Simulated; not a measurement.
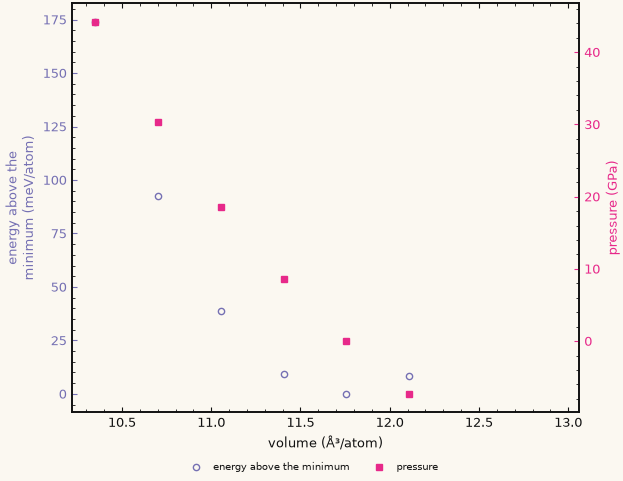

Plotted: energy above the minimum and pressure against volume for HfN, space group Fm-3m (No. 225).

Cell as given: a = 3.216 Å, b = 3.216 Å, c = 3.216 Å, α = 60.00°, β = 60.00°, γ = 60.00°; 2 atoms.

Calculation: third-order Birch-Murnaghan fit to density functional energies at scaled volumes of the given relaxed cell, shape and atoms relaxed at each volume (as far as symmetry leaves them free); energies count from the fitted minimum; plane waves with PAW datasets, Γ-centred k mesh. Level: PBE, no spin polarisation.

```json
{"setting": "wave cutoff", "value": "420 eV"}
{"setting": "k mesh", "value": "16×16×16"}
{"setting": "occupations", "value": "Gaussian"}
{"setting": "smearing width", "value": "0.1 eV"}
```

The points at volume 12.463 Å³/atom and 12.933 Å³/atom are left out of the plot. What values does the calculation give there?

```csv
volume (Å³/atom),energy above the minimum (meV/atom),pressure (GPa)
12.463,31.4,-13.55
12.933,81.7,-20.46
```

Note: no spin polarisation, a magnetic state may lie lower.

Wall times with 2 atoms in the input, where recorded: PBE single point (7 runs), 1.3 to 1.6 s each on one thread of AMD EPYC 9R45 (Zen 5); PBE cell relaxation, 27 s on one thread of Arm Neoverse V2. This isn't a like-for-like benchmark. The hosts were shared, and the program was a development build.
